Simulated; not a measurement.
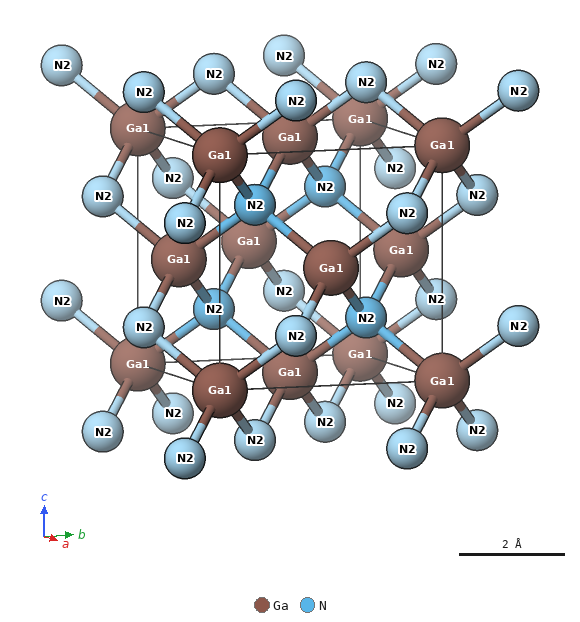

*The starting structure (ball-and-stick view of the cell 4 times as large as that of the calculation, set on its symmetry axes, seen slightly off an axis; neighbours outside the cell are drawn fainter; atoms are numbered from 1 in the order of the input).*

Near neighbours in the crystal (not all of them lie inside the picture): Ga has 4 N at 1.97 Å; N has 4 Ga at 1.97 Å.

# Run report: GaN, geometry relaxation

The run: geometry relaxation of GaN (F-43m, 2 atoms in the cell). Method and program: DFT PBE, scalar-relativistic, plane waves, PAW, no spin polarisation.

The structure derives from a Materials Project entry. It belongs to a series of runs on one base structure; here: cell and atoms relaxed tightly for response. Figures and captions count atoms from 1; the log counts them from 0 in places.

## Input file
```yaml
crystal:
  lattice:
    - [0.0, 2.2742384951, 2.2742384951]
    - [2.2742384951, 0.0, 2.2742384951]
    - [2.2742384951, 2.2742384951, 0.0]
  atoms:
    - { symbol: Ga, position: [0.0, 0.0, 0.0] }
    - { symbol: "N", position: [0.75, 0.75, 0.75] }
basis:
  ecutwfc: 420
kpoints:
  mp_grid: { grid: [10, 10, 10] }
hamiltonian:
  xc: pbe
scf:
  occupations: { method: fixed }
output:
  forces: true
  stress: true
  eigenvalues: true
  write_density: true
  write_potential: true
  elf: true
  volumetric_format: npy
relax:
  adjacent_minimum: "off"
  f_tol: 0.001
  max_steps: 60
  cell: { stress_tol: 0.01 }
```

Hardware: 1 thread of AMD EPYC (Zen 3), 189 GiB of memory available, shared host.

Launched with:
```bash
dft run input.yaml --threads 1 --pin off --max-ram 3072MiB --backend cpu --events-out ev --progress --plain --runs-dir out
```

## Output
```
Engine: dft, x86_64-unknown-linux-gnu
Pseudopotentials: kind: paw
Pseudopotential: Ga, paw, valence charge 13, recommended cutoff 420 eV (normal), Ga.paw
Pseudopotential: N, paw, valence charge 5, recommended cutoff 420 eV (normal), N.paw
Functional definition: PBE
  parameter kappa = 0.804
  parameter beta = 0.06672455060314922
  exchange = pbe_x(kappa = kappa, mu = beta*pi^2/3)
  correlation = pbe_c(beta = beta)
Crystal: 2 atoms, lattice volume = 23.525 Å³
Basis set: ecut = 420 eV, 459 PW (Γ), exchange–correlation on 48×48×48 points (8 copies of the dense FFT grid, shifted against one another)
Bands: 13, of which v1, the nominal top of the filled ones, is band 9 counted from 1 (8 counted from 0)
Symmetry: 24 space group operations
Space group: F-43m (ITA 216), of the structure as read, at distance tolerance 2.9e-5 Å
k-points: 47 of 1000 (time reversal used)
Non-local potential: Ga, projectors of the file, l = 0: 2, l = 1: 2, l = 2: 3, l = 3: 1
Non-local potential: N, projectors of the file, l = 0: 2, l = 1: 2, l = 2: 1
PAW form: soft (Blöchl's): semilocal exchange-correlation on the pseudo side does not see the compensation charge
PAW one-centre angular grid: Ga, 590 points (default); XC on 64 Gauss nodes
PAW one-centre angular grid: N, 110 points (default); XC on 64 Gauss nodes
Initial density: superposition of atomic densities (neutral atoms: chi_scale 0, normalization atom), corrected by the library's trained network
Initial wavefunctions: pseudopotential atomic-orbital guess
Functional: x = pbe(κ = 0.804, μ = 0.2195149727645171), c = pbe(β = 0.06672455060314922)
SCF iter   1: F=—  HF=-4167.907610 eV  |F-HF|=—  |Δ(HF+E_count)|=         —  Δρ=6.61e-4  dr2=4.96e-5  ethr=1.77e-3  ⟨swp⟩=4.2  Hψ=2793  notcnv=0  defer=73
preconditioner: auto → none  [insulator: Δε(μ)=1.537 eV  Ē_g=18.543 eV  n_scr=8 (ndim 8)  ℏωp=32.5 eV  f_vac=0.002  ε∞_Penn≈4.1]
SCF iter   2: F=—  HF=-4167.907892 eV  |F-HF|=—  |Δ(HF+E_count)|=   2.82e-4  Δρ=3.58e-4  dr2=1.04e-5  ethr=2.75e-7  ⟨swp⟩=2.5  Hψ=1522  notcnv=0  defer=92
SCF iter   3: F=—  HF=-4167.907928 eV  |F-HF|=—  |Δ(HF+E_count)|=   3.58e-5  Δρ=1.62e-4  dr2=2.45e-6  ethr=5.77e-8  ⟨swp⟩=2.0  Hψ=968  notcnv=0  defer=92
SCF iter   4: F=—  HF=-4167.907940 eV  |F-HF|=—  |Δ(HF+E_count)|=   1.24e-5  Δρ=5.44e-5  dr2=4.48e-7  ethr=1.36e-8  ⟨swp⟩=2.0  Hψ=1034  notcnv=0  defer=92
iter 5 did not close the SCF: its close was put off for the readings that it lacked (scf_convergence_deferred on its scf_iter line)
SCF iter   5: F=-4167.907941 eV  HF=-4167.907941 eV  |F-HF|=2.94e-9  |Δ(HF+E_count)|=   3.16e-7  Δρ=9.43e-6  dr2=1.13e-8  ethr=2.49e-9  ⟨swp⟩=2.0  Hψ=789  notcnv=0  defer=93
SCF iter   6: F=-4167.907941 eV  HF=-4167.907941 eV  |F-HF|=4.92e-9  |Δ(HF+E_count)|=   1.19e-8  Δρ=6.44e-6  dr2=4.74e-9  ethr=6.26e-11  ⟨swp⟩=7.3  Hψ=4070  notcnv=0
SCF 1 converged in 6 iterations: F = -4167.907941 eV  dr2 = 4.74e-9
  greatest PAW one-centre occupation: 0.995 electrons in one spin orbital (limit 2), on the Ga atom at site 0 (counted from 0), in its partial waves of l = 2
relax step   1: F+E_penalty+E_count = -4167.90794081 eV  Δ(F+E_penalty+E_count) = +0.000e0 eV  max|allowed force component| = 2.220e-16 eV/Å  Δτ_max = 0.0000 Å  P = +0.004 GPa  Ω = 23.525 Å³  (6 SCF iters, dr2 threshold 1.00e-7 eV, accepted)
Initial density: handed on by an earlier stage of this run
Initial wavefunctions: pseudopotential atomic-orbital guess (no wavefunctions were taken with the density)
iter 1 solved again at ethr=1.59e-8 eV; its pass at ethr=3.10e-3 eV (dr2=2.86e-6 eV) is discarded
SCF iter   1: F=—  HF=-4167.907935 eV  |F-HF|=—  |Δ(HF+E_count)|=         —  Δρ=6.34e-6  dr2=4.60e-9  ethr=1.59e-8  ⟨swp⟩=3.1  Hψ=4515  notcnv=0  defer=72
preconditioner: auto → none  [insulator: Δε(μ)=1.541 eV  Ē_g=18.548 eV  n_scr=8 (ndim 8)  ℏωp=32.5 eV  f_vac=0.002  ε∞_Penn≈4.1]
SCF iter   2: F=—  HF=-4167.907941 eV  |F-HF|=—  |Δ(HF+E_count)|=   5.47e-6  Δρ=1.24e-6  dr2=1.21e-10  ethr=2.56e-11  ⟨swp⟩=2.0  Hψ=1031  notcnv=0  defer=22
SCF iter   3: F=—  HF=-4167.907941 eV  |F-HF|=—  |Δ(HF+E_count)|=  6.09e-11  Δρ=9.61e-7  dr2=7.95e-11  ethr=6.73e-13 (applied; sched 1.00e-12)  ⟨swp⟩=2.1  Hψ=994  notcnv=0  defer=22
SCF iter   4: F=—  HF=-4167.907941 eV  |F-HF|=—  |Δ(HF+E_count)|=  3.00e-11  Δρ=3.66e-7  dr2=2.79e-11  ethr=4.42e-13 (applied; sched 1.00e-12)  ⟨swp⟩=2.1  Hψ=814  notcnv=0  defer=22
SCF iter   5: F=-4167.907941 eV  HF=-4167.907941 eV  |F-HF|=1.82e-12  |Δ(HF+E_count)|=  4.55e-12  Δρ=5.28e-8  dr2=4.23e-13  ethr=1.00e-12  ⟨swp⟩=5.1  Hψ=3212  notcnv=0
SCF 2 converged in 5 iterations: F = -4167.907941 eV  dr2 = 4.23e-13
relax step   2: F+E_penalty+E_count = -4167.90794081 eV  Δ(F+E_penalty+E_count) = -3.052e-9 eV  max|allowed force component| = 2.498e-16 eV/Å  Δτ_max = 0.0000 Å  P = +0.004 GPa  Ω = 23.525 Å³  stress off target by 3.98e-3 GPa  SCF on the basis re-selected at this cell (its energy is not comparable with the rows above)  (5 SCF iters)
```

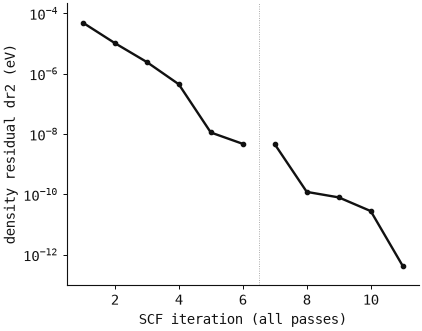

*Convergence of the self-consistent field: density residual dr2 against the SCF iteration. The dotted lines part the SCF passes of the relaxation: geometry steps, rejected trials and re-solves on a re-selected basis.*

The passes take 6 and 5 iterations.

```
basis re-selected at this cell: Δ(F+E_penalty+E_count) = -3.052e-9 eV, ΔP = +0.000 GPa vs the last step (what re-selecting the basis moved, of the pressure what is left beyond the Pulay correction that the steps carried, after the strain that the cell walked since its last selection, with what the two solves' SCF thresholds leave and, on support functions, any second-order correction that the steps lacked; it is no measure of the basis error at this ecutwfc). This SCF's stress stands 3.98e-3 GPa from its target on what of the cell is left free (relax.cell.stress_tol is 1.00e-2 GPa) and its largest allowed force component is 2.50e-16 eV/Å (relax.f_tol is 1.00e-3 eV/Å): within both
SCF converged after 5 iterations
Free energy (F): -4167.907941 eV
Harris-Foulkes:  -4167.907941 eV  (|F-HF|=1.82e-12)
Internal energy: -4167.907941 eV  (E = F + TS)
E sigma→0 (E₀):  -4167.907941 eV
Fermi energy:    9.238269 eV
--- Per-component energies (eV) ---
  E_band       = -12.263574
  E_kinetic    = 246.000717
  E_local      = -1971.445249  (includes V_loc(G=0)·N_el)
  E_nonlocal   = 474.232153
  E_hartree    = 904.989961
  E_xc         = -128.406144
  E_vxc        = -133.611891  (∫ρ·V_xc dr)
  E_paw        = -2120.319653  (= ΣΔE_a)
  E_vpaw       = -437.419261  (= ΣTr[D̂ρ^β])
  E_aug_tail   = 0.000031  (compensation charges beyond the density's cutoff)
  E_ewald      = -1572.959758
  E_smearing   = -0.000000  (= −TS)
  E_closure    = 0.000000  (closes the sum)
  Σ components = -4167.907941   (vs F -4167.907941, Δ=0.00e0)
--- Forces (eV/Å), atoms counted from 1 ---
  atom   1  Ga    -0.00000000     0.00000000    -0.00000000
  atom   2  N      0.00000000     0.00000000     0.00000000
  max |Σ_I F_I| component: 2.31e-17 eV/Å
--- Stress (GPa, compression-positive) ---
        0.003976       0.000000       0.000000
        0.000000       0.003976       0.000000
        0.000000       0.000000       0.003976
  P = ⅓ Tr σ = 0.0040 GPa (0.040 kbar)
--- Band table (eV; the first three rows and the last of 47) ---
  k-point 0: bands = ["-6.4633", "-4.2272", "-4.2272", "-4.2272", "-3.9367", "-3.9367", "9.2383", "9.2383", "9.2383", "10.7791", "19.3769", "19.3769", "19.3769"]
  k-point 1: bands = ["-6.3609", "-4.2148", "-4.2148", "-4.1853", "-3.9379", "-3.9379", "8.1258", "9.1351", "9.1351", "11.6602", "18.8797", "19.5342", "19.5342"]
  k-point 2: bands = ["-6.1083", "-4.1859", "-4.1859", "-4.0129", "-3.9366", "-3.9366", "6.3523", "8.8821", "8.8821", "12.7326", "18.1067", "19.7904", "19.7904"]
  k-point 46: bands = ["-5.5217", "-4.0951", "-4.0587", "-3.9384", "-3.9114", "-2.0055", "3.5919", "5.7662", "5.8090", "15.0145", "17.1763", "19.7363", "20.2999"]
--- Relaxed structure (1 steps of the walk, 1 accepted, 1 SCFs on fresh bases) ---
  F+E_penalty+E_count = -4167.90794081 eV   max|allowed force component| = 2.498e-16 eV/Å   (the final SCF, on the basis selected at the relaxed cell)
  cell:  # Å, volume = 23.5255 Å³
    - [0.0, 2.2742384951, 2.2742384951]
    - [2.2742384951, 0.0, 2.2742384951]
    - [2.2742384951, 2.2742384951, 0.0]
  atoms:
    - { symbol: Ga, position: [0.0, 0.0, 0.0] }
    - { symbol: N, position: [0.7499999999999999, 0.7499999999999999, 0.7499999999999999] }
```

## Trajectory as extended XYZ (Å, eV, eV/Å), 2 frames, from step=1 to step=2
```
2
Lattice="0.0000 2.2742 2.2742 2.2742 0.0000 2.2742 2.2742 2.2742 0.0000" Properties=species:S:1:pos:R:3:forces:R:3 step=1 energy=-4167.90794 pressure_GPa=0.00
Ga    0.0000    0.0000    0.0000    0.0000   0.0000   0.0000
N     3.4114    3.4114    3.4114    0.0000   0.0000   0.0000
2
Lattice="0.0000 2.2742 2.2742 2.2742 0.0000 2.2742 2.2742 2.2742 0.0000" Properties=species:S:1:pos:R:3:forces:R:3 step=2 energy=-4167.90794 pressure_GPa=0.00
Ga    0.0000    0.0000    0.0000    0.0000   0.0000   0.0000
N     3.4114    3.4114    3.4114    0.0000   0.0000   0.0000
```

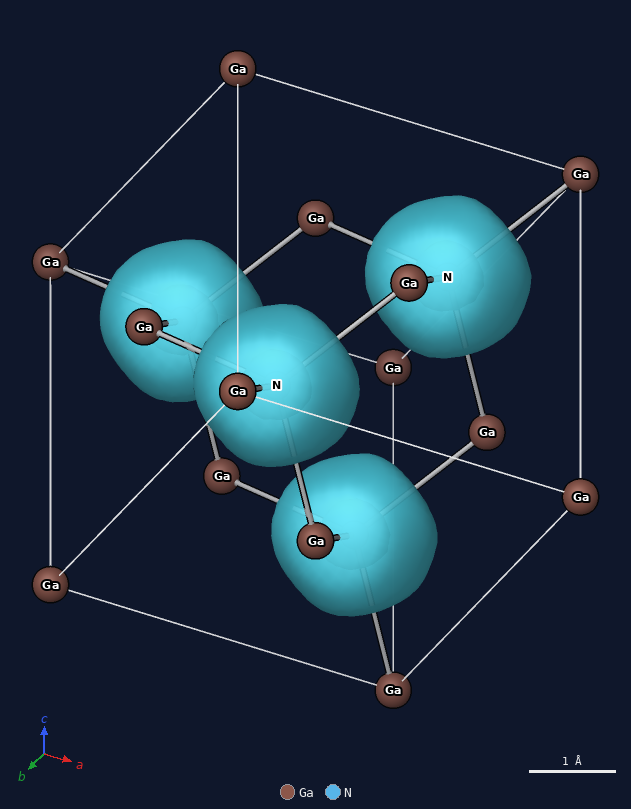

*Isosurface of the ELF at 0.65 (cyan), seen at an oblique angle. Core shells and regions of very low density are left out. Sticks mark near contacts. The outline is the cell set on symmetry axes.*

Values along some short contacts: Ga–N (1.97 Å): the ELF is about 0.45 at the midpoint. The fields are those of the smooth PAW valence density.

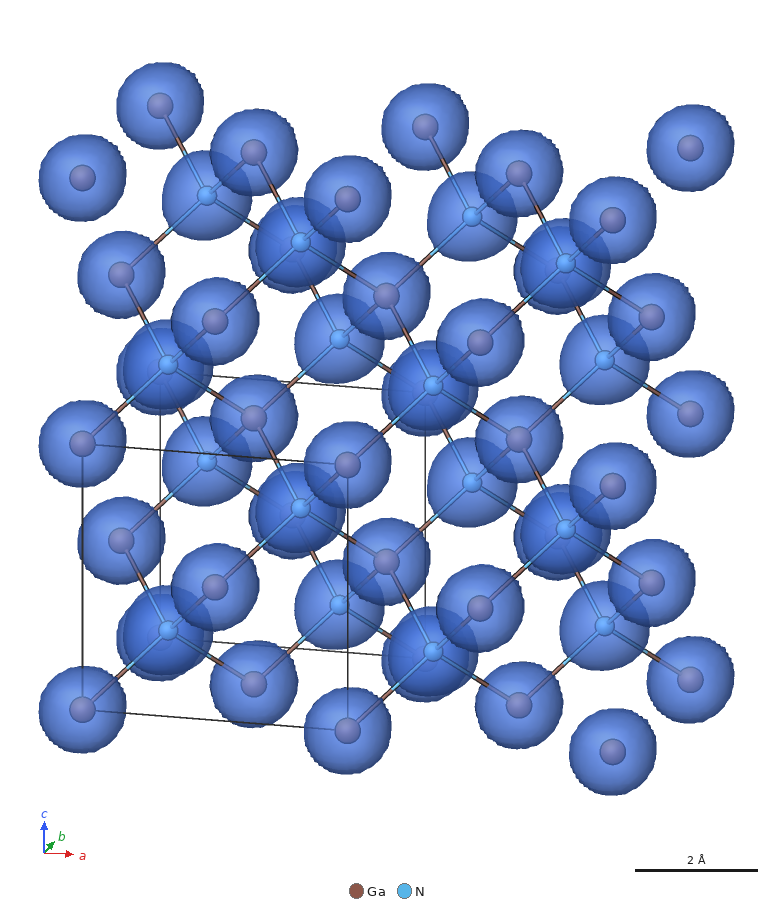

*Isosurface of the valence charge density (pseudo) at 1 e/Å³ (blue), seen slightly off an axis. Sticks mark near contacts. The outline is the cell set on symmetry axes.*

At this value the density breaks into separate islands; it holds about 70 % of the electrons treated as valence (semicore included). It is pinched off along the Ga–N (1.97 Å) contacts. On the grid the lowest density along these lines, outside the cores, is 0.7 e/Å³ (Ga–N, 1.97 Å).

## Key numbers

```tsv
quantity	value
outcome	converged
space group (tolerance 0.01 Å)	F-43m (216)
electrons treated	18
free energy	−4167.9079 eV
Fermi energy	9.238 eV
gap on the k-point mesh	1.54 eV
pressure	0.00 GPa
final volume	23.53 Å³
largest force (length of the vector) at the end	under 0.001 eV/Å
final cell	a = 3.216 Å, b = 3.216 Å, c = 3.216 Å, α = 60.00°, β = 60.00°, γ = 60.00°
wall time	10 s
peak memory	0.32 GiB
```
